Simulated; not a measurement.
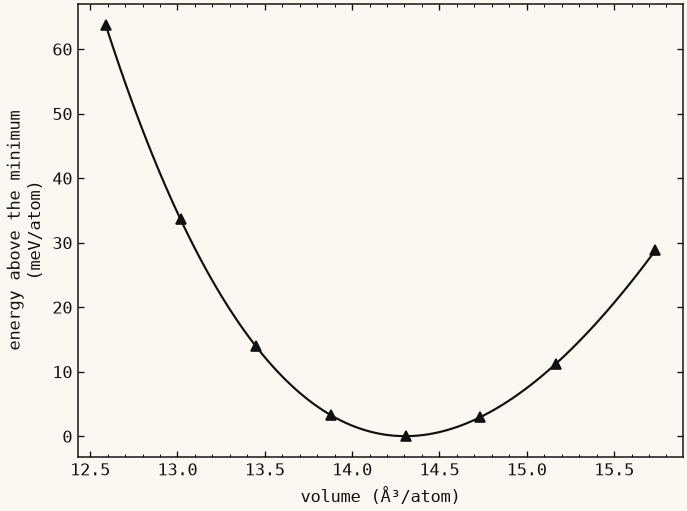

Plotted: energy above the minimum against volume for RbVF₃, space group Pm-3m (No. 221).

Cell as given: a = 4.151 Å, b = 4.151 Å, c = 4.151 Å, α = 90.00°, β = 90.00°, γ = 90.00°; 5 atoms.

How it was computed, with an electronic-structure code: third-order Birch-Murnaghan fit to density functional energies at scaled volumes of the given relaxed cell, shape and atoms relaxed at each volume (as far as symmetry leaves them free); energies count from the fitted minimum; plane waves with PAW datasets, Γ-centred k mesh. Level: PBEsol, collinear spin. The state reached is ferromagnetic.

```
       setting     value
   wave cutoff    420 eV
        k mesh     8×8×8
   occupations  Gaussian
smearing width   0.02 eV
```

Give the fitted equation-of-state parameters.

Answer. A third-order Birch–Murnaghan fit gives V0 = 14.30 Å³/atom, B0 = 77.5 GPa and B′ = 4.8.

Note: a crossing between the sampled k points may be missed; another magnetic order may lie lower.

Wall time of the runs with 5 atoms in the input, where recorded: PBEsol single point (7 runs), 10 to 13 s each; PBEsol cell relaxation, 51 s. They ran on one thread of Arm Neoverse V2. The times give a sense of scale, and aren't a controlled comparison. The hosts were shared, so the times are rough. The program was a development build.
